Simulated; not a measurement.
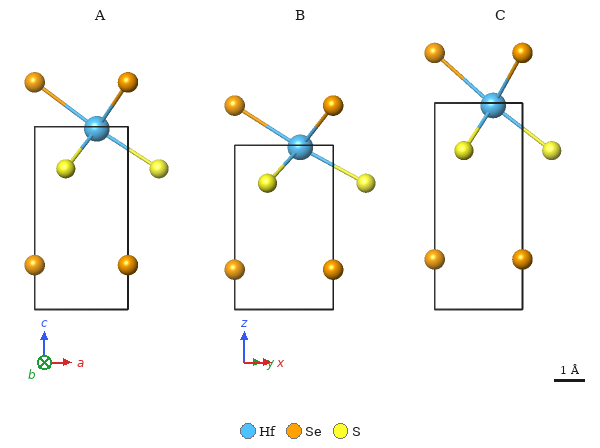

Energy scan for crystalline HfSeS (P3m1), in which the ratio of the cell's length along z to its lengths across, counted as 1 for the reference, is changed at fixed volume (a c/a path), with the atoms kept at their fractional coordinates. x, y and z are the Cartesian axes of the input. A ball-and-stick model of the cell of the calculation, seen along the b axis.

Theory: DFT r2SCAN, scalar-relativistic, plane waves, PAW. Set-up: plane-wave cutoff 500 eV; k-point mesh 9 × 9 × 6; occupations gaussian; smearing width 0.05 eV; no spin polarisation. Energies (free energies at the smearing named) are counted from the cell as listed in its source, which wasn't relaxed.

Order these geometries by energy, lowest first.

Answer. Lowest first: A (the relative ratio 1.00, 0.0 meV/atom), B (the relative ratio 0.85, 84.8 meV/atom), C (the relative ratio 1.20, 145.0 meV/atom). Over the whole scan: of the computed points the lowest is at the relative ratio 1.00, 0.0 meV/atom. The end points stand at 84.8 meV/atom (0.85) and 145.0 meV/atom (1.20). The unrelaxed reference is under a pressure of 0.7 GPa. The distortion keeps the space group P3m1. At the relative ratio 1.20 the cell of the drawing goes a 3.702 → 3.484 Å, b 3.702 → 3.484 Å, c 6.283 → 7.095 Å. The band gap on the mesh, 1.13 eV in the reference, closes at 1.20.

Timing: 5 of the runs behind this (r2SCAN single point; inputs of 3 atoms) needed 22 to 27 s of wall time each (median 24 s), on one thread (processor not recorded). Launch command: `dft run input.yaml --threads 1 --pin off --max-ram 1228MiB --backend cpu --events-out ev --progress --plain --runs-dir out`. The program was a development build.
